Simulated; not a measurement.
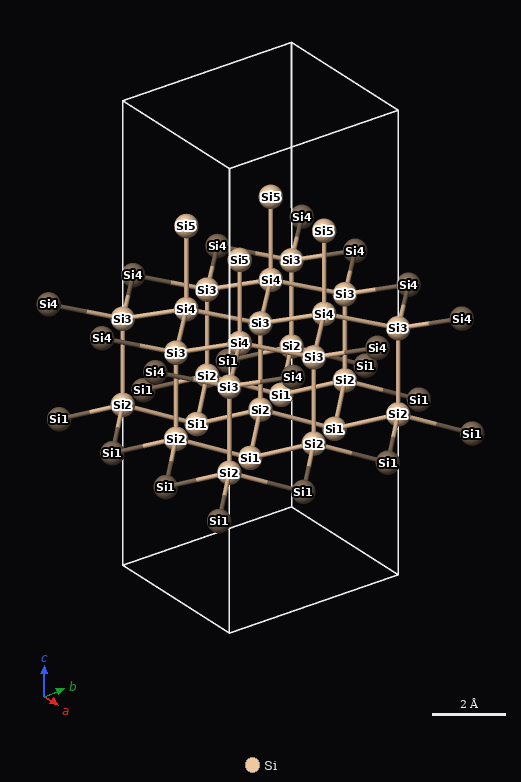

Fig. 1: The structure as given in the input (ball-and-stick view of the 2 × 2 repeat of the cell, with the vacuum cut short, seen slightly off an axis; neighbours outside the cell are drawn fainter; atoms are numbered from 1 in the order of the input). Near neighbours in the crystal (not all of them lie inside the picture): Si has 3 Si at 2.34 Å; Si has 4 Si at 2.30 to 2.46 Å; Si has 1 Si at 2.37 Å.

## What a change does: single-point calculation on Si

System: Si (slab, 5 atoms in the cell).
Method of the first run: DFT LDA, scalar-relativistic, plane waves, PAW, spin-polarised.

The structure derives from an entry of the Crystallography Open Database. Text and figures count atoms from 1; the logs count them from 0 in places.

Input file, the first run:
```yaml
crystal:
  lattice:
    - [3.8197534856, 0.0, 0.0]
    - [-1.9098767428, 3.3080035547, 0.0]
    - [0.0, 0.0, 20.8774703619]
  atoms:
    - { symbol: Si, position: [0.3333333333, 0.6666666667, 0.1915940931] }
    - { symbol: Si, position: [0.0, 0.0, 0.2289407592] }
    - { symbol: Si, position: [0.0, 0.0, 0.3465910495] }
    - { symbol: Si, position: [0.6666666667, 0.3333333333, 0.3773191975] }
    - { symbol: Si, position: [0.6666666667, 0.3333333333, 0.4908386976], spin: 2.0 }
basis:
  ecutwfc: 420
kpoints:
  mp_grid: { grid: [9, 9, 1] }
hamiltonian:
  xc: lda
scf:
  occupations: { method: gaussian, width: 0.05 }
output:
  forces: true
  eigenvalues: true
  populations: true
magnetization:
  spin_polarized: true
efield:
  axis: 3
  dipole_correction: true
  ramp_width: 0.04
```

Launched with:
```bash
dft run input.yaml --threads 1 --pin off --max-ram 3072MiB --backend cpu --events-out ev --progress --plain --runs-dir out
```

Hardware: 1 thread of Intel Xeon (Granite Rapids), 128 GiB of memory available, shared host.

Output, shortened to warnings, some set-up lines, iterations and results (the first run):
```
Basis set: ecut = 420 eV, 5169 PW (Γ)
Symmetry: 6 space group operations
k-points: 12 of 81 (time reversal used)
Initial density: superposition of atomic densities (neutral atoms: chi_scale 0, normalization atom)
[...]
SCF iter   1: F=—  HF=-3039.926397 eV  |F-HF|=—  |Δ(HF+E_count)|=         —  Δρ=1.78e-2 (↑1.78e-2 ↓1.45e-2)  dr2=6.79e0  dr2_m=2.06e-1  M=0.622 μB ∫|m|=0.743 μB  β_m=0.30  …
SCF iter   2: F=—  HF=-3039.692371 eV  |F-HF|=—  |Δ(HF+E_count)|=   2.34e-1  Δρ=1.32e-2 (↑1.32e-2 ↓1.04e-2)  dr2=3.91e0  dr2_m=1.23e-1  M=0.481 μB ∫|m|=0.639 μB  β_m=0.30  …
SCF iter   3: F=—  HF=-3039.363151 eV  |F-HF|=—  |Δ(HF+E_count)|=   3.29e-1  Δρ=7.07e-3 (↑7.07e-3 ↓6.25e-3)  dr2=4.06e-1  dr2_m=8.36e-2  M=0.215 μB ∫|m|=0.527 μB  β_m=0.30  …
SCF iter   4: F=—  HF=-3039.429016 eV  |F-HF|=—  |Δ(HF+E_count)|=   6.59e-2  Δρ=5.54e-3 (↑5.54e-3 ↓4.73e-3)  dr2=2.01e-1  dr2_m=4.91e-2  M=0.175 μB ∫|m|=0.433 μB  β_m=0.30  …
SCF iter   5: F=—  HF=-3039.446330 eV  |F-HF|=—  |Δ(HF+E_count)|=   1.73e-2  Δρ=3.88e-3 (↑3.88e-3 ↓3.61e-3)  dr2=6.54e-2  dr2_m=2.84e-2  M=0.167 μB ∫|m|=0.361 μB  β_m=0.30  …
[... 11 lines ...]
SCF iter  17: F=—  HF=-3039.507393 eV  |F-HF|=—  |Δ(HF+E_count)|=   1.21e-8  Δρ=6.87e-7 (↑5.84e-7 ↓6.87e-7)  dr2=6.17e-10  dr2_m=9.61e-10  M=-0.063 μB ∫|m|=0.069 μB  β_m=0.98 …
SCF iter  18: F=—  HF=-3039.507393 eV  |F-HF|=—  |Δ(HF+E_count)|=   1.15e-8  Δρ=4.87e-7 (↑4.05e-7 ↓4.87e-7)  dr2=1.99e-10  dr2_m=4.65e-10  M=-0.062 μB ∫|m|=0.069 μB  β_m=0.99 …
SCF iter  19: F=-3039.507393 eV  HF=-3039.507393 eV  |F-HF|=2.59e-11  |Δ(HF+E_count)|=   1.09e-8  Δρ=9.85e-8 (↑6.20e-8 ↓9.85e-8)  dr2=4.20e-11  dr2_m=1.26e-11  M=-0.062 μB …
SCF iter  20: F=-3039.507393 eV  HF=-3039.507393 eV  |F-HF|=1.36e-12  |Δ(HF+E_count)|=  2.92e-10  Δρ=1.86e-8 (↑1.44e-8 ↓1.86e-8)  dr2=5.19e-12  dr2_m=2.18e-13  M=-0.062 μB …
SCF 1 converged in 20 iterations: F = -3039.507393 eV  dr2 = 5.19e-12
SCF converged after 20 iterations
Magnetization: -0.0616 μB (9.9692 up, 10.0308 down)
Absolute magnetization: 0.0679 μB (∫|ρ↑−ρ↓|, with the PAW one-centre terms)
Spin contamination: 0.0006 ħ² per cell (⟨S²⟩ above its minimum at these occupations)
Per-site moments (μB) at R_I (Å): [(-0.015003490797511246, 0.9648835950262374), (-0.002034572955089135, 0.9648835950262374), (-0.0029796207128936435, 0.947409429655453), (-0.002226286366280399, 0.947409429655453), (-0.0009279303321106595, 0.977624999519625)]
Free energy (F): -3039.507393 eV
Harris-Foulkes:  -3039.507393 eV  (|F-HF|=1.36e-12)
Internal energy: -3039.502661 eV  (E = F + TS)
E sigma→0 (E₀):  -3039.505027 eV
Entropy (-TS):   -0.004733 eV (-0.947 meV/atom)
Fermi energy:    -0.841210 eV
Dipole field:    D = -0.022766 V/Å  (p = -0.033189 e·Å, saw-weighted, corrected)
Work function:   Φ+ = 5.3138 eV   Φ− = 4.8385 eV
Levels:          The Fermi level and band energies are counted from a zero that moves with the ramp; work functions are not
--- Per-component energies (eV) ---
  E_band       = -109.625849
  E_kinetic    = 193.806937
  E_local      = -3948.184830  (includes V_loc(G=0)·N_el)
  E_nonlocal   = 135.615167
  E_hartree    = 1875.810837
  E_xc         = -269.475296
  E_vxc        = -229.493344  (∫ρ·V_xc dr)
  E_paw        = -2429.131283  (= ΣΔE_a)
  E_vpaw       = -12.857722  (= ΣTr[D̂ρ^β])
  E_aug_tail   = 0.000031  (compensation charges beyond the density's cutoff)
  E_efield     = 0.000378  (sawtooth field / dipole correction)
  E_vefield    = -0.133843  (∫n·V_field dr)
  E_ewald      = 1401.633747
  E_core_change = 0.421654  (= ΣΔE_core)
  E_smearing   = -0.004733  (= −TS)
  E_closure    = -0.000000  (closes the sum)
  Σ components = -3039.507393   (vs F -3039.507393, Δ=0.00e0)
--- Forces (eV/Å), atoms counted from 1 ---
  atom   1  Si     0.00000000    -0.00000000     0.74376876
  atom   2  Si    -0.00000000     0.00000000    -0.59251643
  atom   3  Si    -0.00000000    -0.00000000    -0.58442416
  atom   4  Si     0.00000000     0.00000000     0.66576905
  atom   5  Si    -0.00000000    -0.00000000    -0.23269585
  max |Σ_I F_I| component: 9.86e-5 eV/Å
--- Löwdin populations: 5 sites ---
  site symbol       q [e]    m [muB]
     0     Si      3.9397    -0.0482
     1     Si      3.9797    -0.0004
     2     Si      3.9121    -0.0072
     3     Si      3.9769    -0.0041
     4     Si      3.9685    -0.0006
  spilling = 0.011158 (of n_electrons = 20.000000)
```

The input of the second run differs as follows (lines with − go, lines with + come):
```diff
-    - { symbol: Si, position: [0.6666666667, 0.3333333333, 0.4908386976], spin: 2.0 }
+    - { symbol: Si, position: [0.7777777778, 0.2222222222, 0.4908386976], spin: 2.0 }
```

What does this change do to the results?

With the same functional and potentials, the second run lies 19.2 meV per atom higher. The net moment of the cell goes from −0.06 to 0.00 μB. The largest force goes from 0.744 to 1.195 eV/Å. The work function goes from 5.31 to 5.09 eV. The SCF takes 18 iterations against 20. The irreducible k-points go from 12 to 25. On the same kind of shared host the second run took about 1.8 times as long.

Output, shortened to warnings, some set-up lines, iterations and results (the second run):
```
WARN: the starting moments were not kept: the SCF closed with an absolute magnetisation of 4.7e-6 μB, where they sum to 2 μB in size (1 site). That is at most 0.1 of that sum. Measured as dr2_m measures the in/out step, that magnetisation stands 1.2e-12 eV from none, at or under the dr2_threshold of 1.0e-7 eV: it is no larger than a step whose dr2_m would equal this threshold. The system may hold …
Basis set: ecut = 420 eV, 5169 PW (Γ)
Symmetry: 2 space group operations
k-points: 25 of 81 (time reversal used)
Initial density: superposition of atomic densities (neutral atoms: chi_scale 0, normalization atom)
[...]
SCF iter   1: F=—  HF=-3039.920468 eV  |F-HF|=—  |Δ(HF+E_count)|=         —  Δρ=1.83e-2 (↑1.83e-2 ↓1.40e-2)  dr2=8.61e0  dr2_m=2.16e-1  M=0.560 μB ∫|m|=0.722 μB  β_m=0.30  …
SCF iter   2: F=—  HF=-3039.433397 eV  |F-HF|=—  |Δ(HF+E_count)|=   4.87e-1  Δρ=1.20e-2 (↑1.20e-2 ↓9.90e-3)  dr2=2.03e0  dr2_m=1.14e-1  M=0.503 μB ∫|m|=0.675 μB  β_m=0.30  …
SCF iter   3: F=—  HF=-3039.285919 eV  |F-HF|=—  |Δ(HF+E_count)|=   1.47e-1  Δρ=7.22e-3 (↑6.74e-3 ↓7.22e-3)  dr2=7.04e-1  dr2_m=7.76e-2  M=0.291 μB ∫|m|=0.557 μB  β_m=0.30  …
SCF iter   4: F=—  HF=-3039.495699 eV  |F-HF|=—  |Δ(HF+E_count)|=   2.10e-1  Δρ=7.73e-3 (↑7.73e-3 ↓4.09e-3)  dr2=3.74e0  dr2_m=3.91e-2  M=0.401 μB ∫|m|=0.495 μB  β_m=0.30  …
SCF iter   5: F=—  HF=-3039.368680 eV  |F-HF|=—  |Δ(HF+E_count)|=   1.27e-1  Δρ=5.11e-3 (↑3.39e-3 ↓5.11e-3)  dr2=1.04e0  dr2_m=3.32e-2  M=0.120 μB ∫|m|=0.394 μB  β_m=0.30  …
[... 9 lines ...]
SCF iter  15: F=—  HF=-3039.411520 eV  |F-HF|=—  |Δ(HF+E_count)|=   2.30e-7  Δρ=1.37e-6 (↑1.37e-6 ↓9.71e-7)  dr2=4.87e-8  dr2_m=2.58e-9  M=-0.000 μB ∫|m|=0.000 μB  β_m=0.84  …
SCF iter  16: F=—  HF=-3039.411520 eV  |F-HF|=—  |Δ(HF+E_count)|=   8.94e-9  Δρ=3.39e-7 (↑3.39e-7 ↓2.99e-7)  dr2=2.91e-9  dr2_m=1.89e-10  M=-0.000 μB ∫|m|=0.000 μB  β_m=0.85  …
SCF iter  17: F=—  HF=-3039.411520 eV  |F-HF|=—  |Δ(HF+E_count)|=  3.02e-10  Δρ=1.22e-7 (↑1.22e-7 ↓1.19e-7)  dr2=8.79e-11  dr2_m=2.85e-11  M=0.000 μB ∫|m|=0.000 μB  β_m=0.83  …
SCF iter  18: F=-3039.411520 eV  HF=-3039.411520 eV  |F-HF|=6.82e-12  |Δ(HF+E_count)|=  5.59e-11  Δρ=3.04e-8 (↑3.04e-8 ↓2.97e-8)  dr2=2.87e-12  dr2_m=1.96e-12  M=0.000 μB …
SCF 1 converged in 18 iterations: F = -3039.411520 eV  dr2 = 2.87e-12
WARN: the starting moments were not kept: the SCF closed with an absolute magnetisation of 4.7e-6 μB, where they sum to 2 μB in size (1 site). That is at most 0.1 of that sum. Measured as dr2_m measures the in/out step, that magnetisation stands 1.2e-12 eV from none, at or under the dr2_threshold …
SCF converged after 18 iterations
Magnetization: 0.0000 μB (10.0000 up, 10.0000 down)
Absolute magnetization: 0.0000 μB (∫|ρ↑−ρ↓|, with the PAW one-centre terms)
Spin contamination: 0.0000 ħ² per cell (⟨S²⟩ above its minimum at these occupations)
Per-site moments (μB) at R_I (Å): [(-2.2973681090376582e-7, 0.96488359494201), (2.8208207641376468e-8, 0.96488359494201), (-3.2604622459352464e-8, 0.9474094295696721), (-2.640471889886195e-7, 0.9474094295696721), (1.179624948740254e-6, 1.0235728072436006)]
Free energy (F): -3039.411520 eV
Harris-Foulkes:  -3039.411520 eV  (|F-HF|=6.82e-12)
Internal energy: -3039.409048 eV  (E = F + TS)
E sigma→0 (E₀):  -3039.410284 eV
Entropy (-TS):   -0.002472 eV (-0.494 meV/atom)
Fermi energy:    -0.779242 eV
Dipole field:    D = -0.008930 V/Å  (p = -0.013019 e·Å, saw-weighted, corrected)
Work function:   Φ+ = 5.0861 eV   Φ− = 4.8996 eV
[...]
```

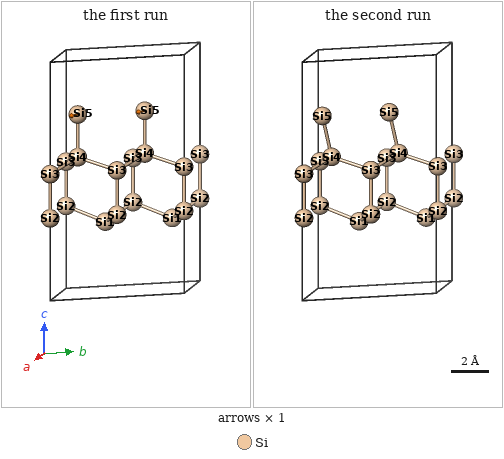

Fig. 2: The two input geometries at one scale (ball-and-stick view of the 1 × 2 repeat of the cell, with the vacuum cut short, seen slightly off an axis). The orange arrows on the first give the shifts of the atoms relative to the cell, at true length. The atom that moves furthest is Si5 (0.74 Å). The cell doesn't change. Among the contacts that change: Si4–Si5 2.370 → 2.481 Å.

The two runs side by side:

| quantity | the first run | the second run |
| --- | --- | --- |
| outcome | converged | converged |
| free energy per atom (eV) | −607.9015 | −607.8823 |
| energy per atom, smearing taken to zero (eV) | −607.9010 | −607.8821 |
| gap on the mesh (eV) | 0.00 | 0.00 |
| net moment of the cell (μB) | −0.06 | 0.00 |
| absolute moment of the cell (μB) | 0.07 | 0.00 |
| work function (eV) | 5.31 | 5.09 |
| largest force (eV/Å) | 0.744 | 1.195 |
| SCF iterations | 20 | 18 |
| irreducible k-points | 12 | 25 |
| plane waves at Γ | 5169 | 5169 |
| wall time (shared host) | 9.8 s | 18 s |

For the second run: Warnings: starting moments were lost or changed.
